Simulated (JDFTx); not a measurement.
## Geometry relaxation, with input and output: MgB2 (part 2 of 2)

Continued. System: MgB2 (3 atoms in the cell). Method: Kohn-Sham DFT of a periodic cell, RPBE, PseudoDojo-SR-PBE-0.5-standard, no spin polarisation (JDFTx 1.7.0 (patched build)); cutoff 1142.88 eV, 10×10×8 k-mesh, fermi-dirac of 0.05 eV. The structure derives from an entry of the Crystallography Open Database.

Geometry of the input (Å; fractional positions):
```
3.0850  0.0000  0.0000
-1.5425  2.6717  0.0000
0.0000  0.0000  3.5230
Mg 0.0000  0.0000  0.0000
B  0.6667  0.3333  0.5000
B  0.3333  0.6667  0.5000
```

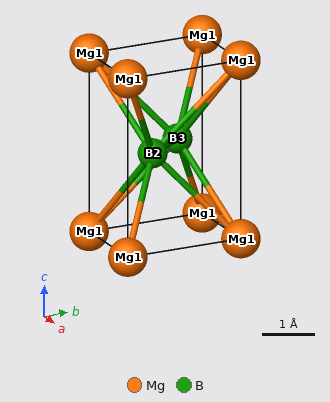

*The geometry at step 3 of the log (ball-and-stick view of the cell of the calculation, seen slightly off an axis; atoms are numbered from 1 in the order of the input).*

## Log, continued
```
# Ionic positions in lattice coordinates:
ion Mg  -0.000000000000000  -0.000000000000000  -0.000000000000000 1
ion B   0.666666666666667   0.333333333333333   0.500000000000000 1
ion B   0.333333333333333   0.666666666666667   0.500000000000000 1

# Forces in Cartesian coordinates:
force Mg   0.000000000000000  -0.000000000000000  -0.000000000000000 1
force B   0.000000000000000   0.000000000000000   0.000000000000000 1
force B   0.000000000000000  -0.000000000000000  -0.000000000000000 1

# Energy components:
   Eewald =      -36.8499254592412910
       EH =       20.4142547279773829
     Eloc =      -58.5195289222594610
      Enl =      -18.0571746028272990
      Exc =      -10.4833949152171169
 Exc_core =        0.1972863986106823
       KE =       38.1492258085712450
-------------------------------------
     Etot =      -65.1492569643858559
       TS =        0.0002249961820281
-------------------------------------
        F =      -65.1494819605678828

LatticeMinimize: Iter:   2  F: -65.149481960567883  |grad|_K:  5.872e-04  alpha:  1.000e+00  linmin: -6.012e-01

#--- Lowdin population analysis ---
# oxidation-state Mg +1.656
# oxidation-state B -0.786 -0.786

-------- Electronic minimization -----------
Will mix electronic density at each iteration.
	FillingsUpdate:  mu: +0.338230534  nElectrons: 16.000000
	FillingsUpdate:  mu: +0.338248245  nElectrons: 16.000000
SCF: Cycle:  0   F: -65.149484421064599   dF: -2.788e-06   |Residual|: 6.130e-04   |deigs|: 2.340e-05
	FillingsUpdate:  mu: +0.338171468  nElectrons: 16.000000
SCF: Cycle:  1   F: -65.149485131344107   dF: -7.103e-07   |Residual|: 2.328e-04   |deigs|: 9.303e-05
	FillingsUpdate:  mu: +0.338131353  nElectrons: 16.000000
SCF: Cycle:  2   F: -65.149485253035920   dF: -1.217e-07   |Residual|: 7.277e-05   |deigs|: 5.792e-05
	FillingsUpdate:  mu: +0.338138293  nElectrons: 16.000000
SCF: Cycle:  3   F: -65.149485257404706   dF: -4.369e-09   |Residual|: 1.300e-05   |deigs|: 1.976e-05
	FillingsUpdate:  mu: +0.338136575  nElectrons: 16.000000
SCF: Cycle:  4   F: -65.149485258593913   dF: -1.189e-09   |Residual|: 5.206e-06   |deigs|: 1.855e-05
	FillingsUpdate:  mu: +0.338137424  nElectrons: 16.000000
SCF: Cycle:  5   F: -65.149485258794982   dF: -2.011e-10   |Residual|: 3.534e-06   |deigs|: 1.779e-05
	FillingsUpdate:  mu: +0.338136954  nElectrons: 16.000000
SCF: Cycle:  6   F: -65.149485258886898   dF: -9.192e-11   |Residual|: 4.738e-07   |deigs|: 2.681e-05
SCF: Converged (|Delta E|<1.000000e-09 for 2 iters).

Setting wave functions to eigenvectors of Hamiltonian
# Lattice vectors:
R =
[      5.83408     -2.91704            0  ]
[            0      5.05246            0  ]
[            0            0        6.691  ]
unit cell volume = 197.227

# Strain tensor in Cartesian coordinates:
[  0.000733436            0            0  ]
[            0  0.000733436            0  ]
[            0            0   0.00503107  ]

# Stress tensor in Cartesian coordinates [Eh/a0^3]:
[  6.87047e-07            0            0  ]
[            0  6.87047e-07            0  ]
[            0            0 -7.54143e-06  ]

# Ionic positions in lattice coordinates:
ion Mg  -0.000000000000000  -0.000000000000000  -0.000000000000000 1
ion B   0.666666666666667   0.333333333333333   0.500000000000000 1
ion B   0.333333333333333   0.666666666666667   0.500000000000000 1

# Forces in Cartesian coordinates:
force Mg   0.000000000000000   0.000000000000000   0.000000000000000 1
force B  -0.000000000000000  -0.000000000000000   0.000000000000000 1
force B  -0.000000000000000   0.000000000000000   0.000000000000000 1

# Energy components:
   Eewald =      -36.8473254396026206
       EH =       20.4147071361064860
     Eloc =      -58.5229667860212643
      Enl =      -18.0570569453600420
      Exc =      -10.4835321130210684
 Exc_core =        0.1972864009588068
       KE =       38.1496304508164528
-------------------------------------
     Etot =      -65.1492572961232668
       TS =        0.0002279627636377
-------------------------------------
        F =      -65.1494852588868980

LatticeMinimize: Iter:   3  F: -65.149485258886898  |grad|_K:  2.582e-04  alpha:  1.000e+00  linmin: -9.168e-01

#--- Lowdin population analysis ---
# oxidation-state Mg +1.655
# oxidation-state B -0.786 -0.786

-------- Electronic minimization -----------
Will mix electronic density at each iteration.
	FillingsUpdate:  mu: +0.338136954  nElectrons: 16.000000
	FillingsUpdate:  mu: +0.337937242  nElectrons: 16.000000
SCF: Cycle:  0   F: -65.149485584247799   dF: -1.194e-06   |Residual|: 4.429e-04   |deigs|: 2.541e-05
	FillingsUpdate:  mu: +0.337876994  nElectrons: 16.000000
SCF: Cycle:  1   F: -65.149485968883781   dF: -3.846e-07   |Residual|: 1.652e-04   |deigs|: 7.942e-05
	FillingsUpdate:  mu: +0.337844334  nElectrons: 16.000000
SCF: Cycle:  2   F: -65.149486036946811   dF: -6.806e-08   |Residual|: 5.253e-05   |deigs|: 5.146e-05
	FillingsUpdate:  mu: +0.337848137  nElectrons: 16.000000
SCF: Cycle:  3   F: -65.149486038479026   dF: -1.532e-09   |Residual|: 9.382e-06   |deigs|: 1.541e-05
	FillingsUpdate:  mu: +0.337846640  nElectrons: 16.000000
SCF: Cycle:  4   F: -65.149486038895233   dF: -4.162e-10   |Residual|: 3.284e-06   |deigs|: 1.513e-05
	FillingsUpdate:  mu: +0.337846969  nElectrons: 16.000000
SCF: Cycle:  5   F: -65.149486038948766   dF: -5.353e-11   |Residual|: 1.275e-06   |deigs|: 1.608e-05
SCF: Converged (|Delta E|<1.000000e-09 for 2 iters).

Setting wave functions to eigenvectors of Hamiltonian
# Lattice vectors:
R =
[       5.8335     -2.91675            0  ]
[            0      5.05196            0  ]
[            0            0      6.69698  ]
unit cell volume = 197.364

# Strain tensor in Cartesian coordinates:
[  0.000633848            0            0  ]
[            0  0.000633848            0  ]
[            0            0   0.00593011  ]

# Stress tensor in Cartesian coordinates [Eh/a0^3]:
[  8.26072e-07            0            0  ]
[            0  8.26072e-07            0  ]
[            0            0 -9.73223e-07  ]

# Ionic positions in lattice coordinates:
ion Mg   0.000000000000000   0.000000000000000   0.000000000000000 1
ion B   0.666666666666667   0.333333333333333   0.500000000000000 1
ion B   0.333333333333333   0.666666666666667   0.500000000000000 1

# Forces in Cartesian coordinates:
force Mg  -0.000000000000000  -0.000000000000000  -0.000000000000000 1
force B   0.000000000000000   0.000000000000000   0.000000000000000 1
force B  -0.000000000000000  -0.000000000000000  -0.000000000000000 1

# Energy components:
   Eewald =      -36.8385696564478877
       EH =       20.4182595749138613
     Eloc =      -58.5345990178834299
      Enl =      -18.0567946408269790
      Exc =      -10.4831517126794740
 Exc_core =        0.1972864025879604
       KE =       38.1483123707791165
-------------------------------------
     Etot =      -65.1492566795568280
       TS =        0.0002293593919420
-------------------------------------
        F =      -65.1494860389487656

LatticeMinimize: Iter:   4  F: -65.149486038948766  |grad|_K:  5.167e-05  alpha:  1.000e+00  linmin: -7.517e-01

#--- Lowdin population analysis ---
# oxidation-state Mg +1.655
# oxidation-state B -0.785 -0.785

-------- Electronic minimization -----------
Will mix electronic density at each iteration.
	FillingsUpdate:  mu: +0.337846969  nElectrons: 16.000000
	FillingsUpdate:  mu: +0.337891812  nElectrons: 16.000000
SCF: Cycle:  0   F: -65.149486033494341   dF: -4.674e-08   |Residual|: 6.717e-05   |deigs|: 1.223e-05
	FillingsUpdate:  mu: +0.337884094  nElectrons: 16.000000
SCF: Cycle:  1   F: -65.149486058594221   dF: -2.510e-08   |Residual|: 3.323e-05   |deigs|: 2.383e-05
	FillingsUpdate:  mu: +0.337880980  nElectrons: 16.000000
SCF: Cycle:  2   F: -65.149486060469570   dF: -1.875e-09   |Residual|: 1.039e-05   |deigs|: 1.931e-05
	FillingsUpdate:  mu: +0.337881273  nElectrons: 16.000000
SCF: Cycle:  3   F: -65.149486060613512   dF: -1.439e-10   |Residual|: 4.091e-06   |deigs|: 1.207e-05
	FillingsUpdate:  mu: +0.337881506  nElectrons: 16.000000
SCF: Cycle:  4   F: -65.149486060642204   dF: -2.869e-11   |Residual|: 7.344e-07   |deigs|: 1.074e-05
SCF: Converged (|Delta E|<1.000000e-09 for 2 iters).

Setting wave functions to eigenvectors of Hamiltonian
# Lattice vectors:
R =
[      5.83286     -2.91643            0  ]
[            0      5.05141            0  ]
[            0            0      6.69783  ]
unit cell volume = 197.346

# Strain tensor in Cartesian coordinates:
[  0.000524562            0            0  ]
[            0  0.000524562            0  ]
[            0            0   0.00605634  ]

# Stress tensor in Cartesian coordinates [Eh/a0^3]:
[ -6.16392e-07            0            0  ]
[            0 -6.16392e-07            0  ]
[            0            0 -4.23607e-07  ]

# Ionic positions in lattice coordinates:
ion Mg   0.000000000000000   0.000000000000000   0.000000000000000 1
ion B   0.666666666666667   0.333333333333333   0.500000000000000 1
ion B   0.333333333333333   0.666666666666667   0.500000000000000 1

# Forces in Cartesian coordinates:
force Mg  -0.000000000000000   0.000000000000000   0.000000000000000 1
force B  -0.000000000000000  -0.000000000000000  -0.000000000000000 1
force B   0.000000000000000  -0.000000000000000  -0.000000000000000 1

# Energy components:
   Eewald =      -36.8396588716194557
       EH =       20.4176592984185241
     Eloc =      -58.5331447056226750
      Enl =      -18.0568165456369911
      Exc =      -10.4832636632952667
 Exc_core =        0.1972864032033710
       KE =       38.1486817113830270
-------------------------------------
     Etot =      -65.1492563731694645
       TS =        0.0002296874727369
-------------------------------------
        F =      -65.1494860606422037

LatticeMinimize: Iter:   5  F: -65.149486060642204  |grad|_K:  3.293e-05  alpha:  1.000e+00  linmin:  4.225e-01
LatticeMinimize: Converged (|Delta F|<1.000000e-06 for 2 iters).

#--- Lowdin population analysis ---
# oxidation-state Mg +1.655
# oxidation-state B -0.785 -0.785

Dumping 'run.eigStats' ...
	eMin: -2.432278 at state 0 ( [ +0.000000 +0.000000 +0.000000 ] spin 0 )
	HOMO: +0.337703 at state 6 ( [ +0.000000 +0.100000 +0.125000 ] spin 0 )
	mu  : +0.337882
	LUMO: +0.340972 at state 45 ( [ +0.100000 +0.400000 +0.000000 ] spin 0 )
	eMax: +0.909711 at state 29 ( [ +0.000000 +0.500000 +0.500000 ] spin 0 )
	HOMO-LUMO gap: +0.003270
	Optical gap  : +0.013480 at state 9 ( [ +0.000000 +0.100000 +0.500000 ] spin 0 )
Done!
```

## Trajectory as extended XYZ (Å, eV, eV/Å), 6 frames, from step=0 to step=5
```
3
Lattice="3.0850 0.0000 0.0000 -1.5425 2.6717 0.0000 0.0000 0.0000 3.5230" Properties=species:S:1:pos:R:3:forces:R:3 step=0 energy=-1772.80697
Mg    0.0000    0.0000    0.0000    0.0000   0.0000   0.0000
B     1.5425    0.8906    1.7615    0.0000   0.0000   0.0000
B     0.0000    1.7811    1.7615    0.0000   0.0000   0.0000
3
Lattice="3.0861 0.0000 0.0000 -1.5430 2.6726 0.0000 0.0000 0.0000 3.5260" Properties=species:S:1:pos:R:3:forces:R:3 step=1 energy=-1772.80724
Mg    0.0000    0.0000    0.0000    0.0000   0.0000   0.0000
B     1.5430    0.8909    1.7630    0.0000   0.0000   0.0000
B     0.0000    1.7817    1.7630    0.0000   0.0000   0.0000
3
Lattice="3.0888 0.0000 0.0000 -1.5444 2.6750 0.0000 0.0000 0.0000 3.5365" Properties=species:S:1:pos:R:3:forces:R:3 step=2 energy=-1772.80772
Mg    0.0000    0.0000    0.0000    0.0000   0.0000   0.0000
B     1.5444    0.8917    1.7683    0.0000   0.0000   0.0000
B     0.0000    1.7833    1.7683    0.0000   0.0000   0.0000
3
Lattice="3.0873 0.0000 0.0000 -1.5436 2.6736 0.0000 0.0000 0.0000 3.5407" Properties=species:S:1:pos:R:3:forces:R:3 step=3 energy=-1772.80781
Mg    0.0000    0.0000    0.0000    0.0000   0.0000   0.0000
B     1.5436    0.8912    1.7704    0.0000   0.0000   0.0000
B     0.0000    1.7824    1.7704    0.0000   0.0000   0.0000
3
Lattice="3.0870 0.0000 0.0000 -1.5435 2.6734 0.0000 0.0000 0.0000 3.5439" Properties=species:S:1:pos:R:3:forces:R:3 step=4 energy=-1772.80783
Mg    0.0000    0.0000    0.0000    0.0000   0.0000   0.0000
B     1.5435    0.8911    1.7719    0.0000   0.0000   0.0000
B     0.0000    1.7823    1.7719    0.0000   0.0000   0.0000
3
Lattice="3.0866 0.0000 0.0000 -1.5433 2.6731 0.0000 0.0000 0.0000 3.5443" Properties=species:S:1:pos:R:3:forces:R:3 step=5 energy=-1772.80783
Mg    0.0000    0.0000    0.0000    0.0000   0.0000   0.0000
B     1.5433    0.8910    1.7722    0.0000   0.0000   0.0000
B     0.0000    1.7821    1.7722    0.0000   0.0000   0.0000
```

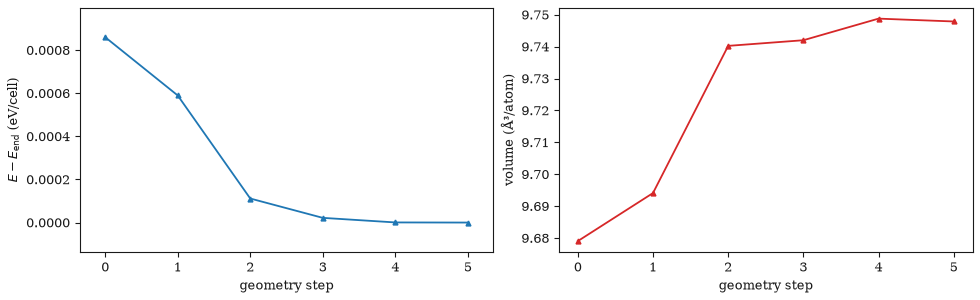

*Progress of the relaxation, step by step (steps are counted from 0).*

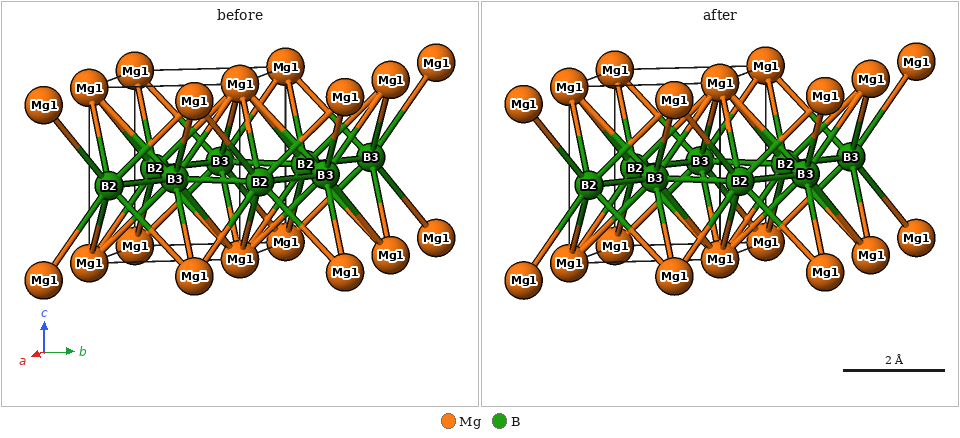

*Before (left) and after (right) the relaxation, at one scale (ball-and-stick view of the cell of the calculation, repeated 2 × 2 × 1, seen slightly off an axis).*

No atom moves by more than 0.005 Å relative to the cell. The drawn cell changes as follows: a = b 3.085 → 3.087 Å (+0.1 %), c 3.523 → 3.544 Å (+0.6 %); the volume changes by +0.7 %. Among the contacts that change: Mg1–B2 2.505 → 2.513 Å. The space group stays P6/mmm (No. 191). Over 5 geometry steps the energy falls by 0.9 meV per cell of the calculation. All forces vanish by symmetry, so only the cell relaxes. (Atoms are counted from 1 in the order of the input.)

The command was `jdftx -c 1 -i MgB2.in -o MgB2.out`.
